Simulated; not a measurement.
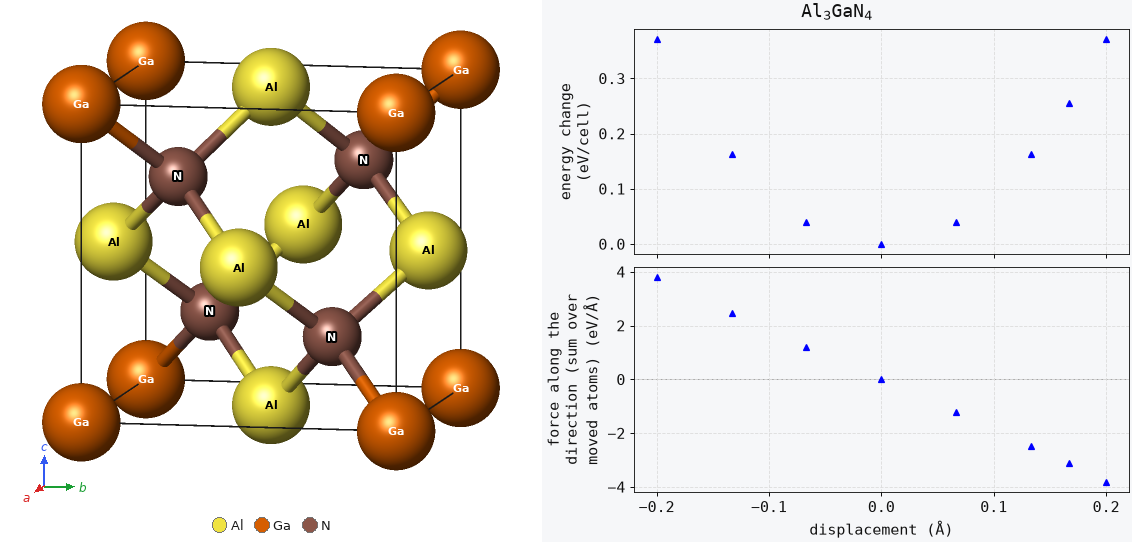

The picture above shows the energy change and force along the direction (sum over moved atoms) against displacement for Al₃GaN₄, space group P-43m (No. 215). The cell is drawn beside the plot.

Starting cell:
```xyz
8
Lattice="4.4070 0.0000 0.0000 0.0000 4.4070 0.0000 0.0000 0.0000 4.4070" Properties=species:S:1:pos:R:3 pbc="T T T"
Al    2.2035    2.2035    0.0000
Al    2.2035    0.0000    2.2035
Al    0.0000    2.2035    2.2035
Ga    0.0000    0.0000    0.0000
N     3.2819    3.2819    1.1251
N     3.2819    1.1251    3.2819
N     1.1251    3.2819    3.2819
N     1.1251    1.1251    1.1251
```

Calculation: one atom of a crystal moved along a line, all else fixed, by plane-wave density functional theory with PAW datasets, free energies less that of the undisturbed cell; scalar-relativistic. Level: PBEsol, no spin polarisation.

- wave cutoff: 420 eV
- k mesh: 6×6×6
- occupations: Gaussian
- smearing width: 0.05 eV
- k shift: (0, 0, 0) (mesh steps)
- start: relaxed
- moved atom: 4
- direction: (0.7071, 0.7071, 0) (Cartesian unit vector)

The points at displacement −0.1333, 0.0667 and 0.2 follow from computed ones by symmetry.

The points at displacement 0.0333 Å and 0.1000 Å are left out of the plot. What values does the calculation give there?

| displacement (Å) | energy change (eV/cell) | force along the direction (sum over moved atoms) (eV/Å) |
| --- | --- | --- |
| 0.0333 | 0.0100 | −0.60 |
| 0.1000 | 0.0908 | −1.83 |

Time and hardware: 7 of the runs behind this (PBEsol single point; inputs of 8 atoms) took 4.4 to 15 s of wall time each (median 12 s), on 2 threads of Arm Neoverse V1 or Intel Xeon Platinum 8375C (Ice Lake). Launch command: `dft run input.yaml --threads 2 --pin off --max-ram 5120MiB --backend cpu --events-out ev --progress --plain --runs-dir out`. The hosts were shared, and the program was a development build.
